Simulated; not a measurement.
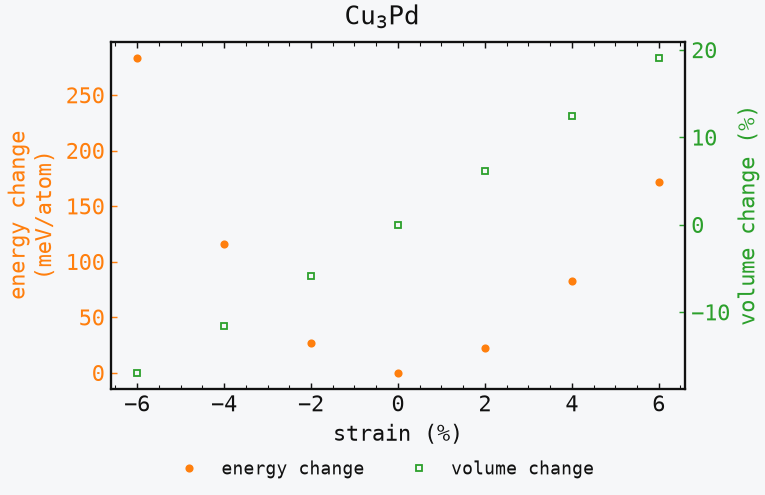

The plot gives the computed energy change and volume change against strain for Cu₃Pd, space group Pm-3m (No. 221).

Cell as given: a = 3.654 Å, b = 3.654 Å, c = 3.654 Å, α = 90.00°, β = 90.00°, γ = 90.00°; 4 atoms.

Method: energy, stress and cell of a relaxed crystal along a series of strains, atoms and what the cell freedom names relaxed within the symmetry; plane waves with PAW datasets, Γ-centred k mesh; energies extrapolated to zero smearing. Level: PBEsol, no spin polarisation.

wave cutoff 420 eV; k mesh 14×14×14; occupations Gaussian; smearing width 0.1 eV; strain kind isotropic; cell freedom cell held, all vectors scaled.

Tabulate the plotted points.

| strain (%) | energy change (meV/atom) | volume change (%) |
| --- | --- | --- |
| −6 | 284 | −16.94 |
| −4 | 116 | −11.53 |
| −2 | 27 | −5.88 |
| 0 | 0 | 0.00 |
| 2 | 22 | 6.12 |
| 4 | 82 | 12.49 |
| 6 | 172 | 19.10 |

Time and hardware: 7 timed runs behind this (PBEsol single point; inputs of 4 atoms) took 18 to 28 s of wall time each (median 24 s), on one thread of Arm Neoverse N1. The hosts were shared with other jobs. The program was a development build.
